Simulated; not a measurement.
Input file:

```
crystal:
  lattice:
    - [4.1231916073, 0.0, 0.0]
    - [-2.0615958037, 3.5707886766, 0.0]
    - [0.0, 0.0, 4.5518143652]
  atoms:
    - { symbol: Ca, position: [0.9626133014, -0.0747733972, 0.0047868155] }
    - { symbol: Al, position: [0.6926617664, 0.3853235327, 0.4620182021] }
    - { symbol: Si, position: [0.3614973813, 0.7229947626, 0.5655950739] }
    - { symbol: H, position: [0.6726280134, 0.3452560269, 0.0742999084] }
basis:
  ecutwfc: 520.0
kpoints:
  mp_grid: { grid: [9, 9, 8] }
hamiltonian:
  xc: pbesol
scf:
  occupations: { method: gaussian, width: 0.03 }
output:
  forces: true
  stress: true
  eigenvalues: true
  write_density: true
  write_potential: true
  elf: true
  volumetric_format: npy
```

Run with:

```sh
dft run input.yaml --threads 1 --pin off --max-ram 2048MiB --backend cpu --events-out ev --progress --plain --runs-dir out
```

Below, planes, directions and counts refer to the conventional cell (a = 7.14 Å, b = 4.12 Å, c = 4.55 Å, α = 90.00°, β = 90.00°, γ = 90.00°).

Space group Cm; a cell that goes back to a database of computed crystals (as listed there, or changed since), not necessarily the ambient phase; not relaxed (largest force 1.7 eV/Å); computed pressure about 2 GPa in this cell.

Computed with an electronic-structure code, DFT PBEsol, scalar-relativistic, plane waves, PAW.

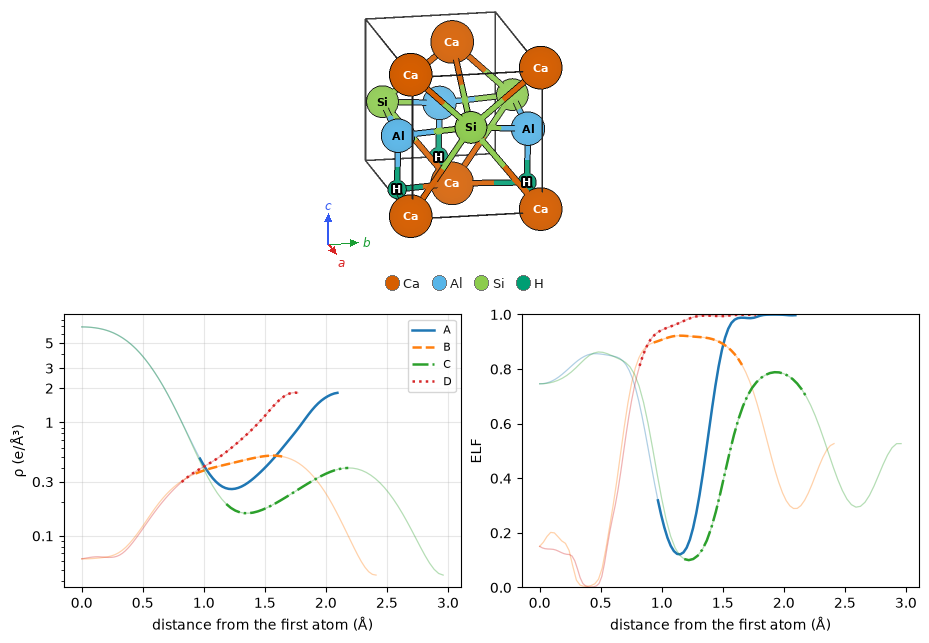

CaAlSiH. Valence electron density and ELF along straight lines between neighbouring atoms. Thin, pale parts lie inside the atomic spheres. The structure is drawn too.

Core electrons are frozen (PAW), and the valence fields are smoothed inside the atomic spheres.

**Which curve belongs to which contact (Al–H, Al–Si, Ca–H and Ca–Si)? The first atom named is at distance zero.**

Curve A: Ca–H (2.09 Å): the density is about 0.35 e/Å³ at the midpoint; the ELF climbs to about 1 towards the hydrogen. Curve B: Al–Si (2.41 Å): ρ is about 0.43 e/Å³ halfway; the ELF peaks at about 0.90 between the atoms. Curve C: Ca–Si (2.96 Å): the density is about 0.17 e/Å³ at the midpoint; the ELF peaks at about 0.80 in the valence shell of Si, 1.0 Å from its nucleus, and is about 0.35 at the midpoint. Curve D: Al–H (1.77 Å): ρ at the midpoint is about 0.34 e/Å³; the ELF climbs to about 1 towards the hydrogen.

Cost: the PBEsol single point behind this (4 atoms in its input) took 33 s of wall time on one thread of Arm Neoverse V1, with a peak memory of 0.52 GiB. The host was shared with other jobs. The program was a development build.
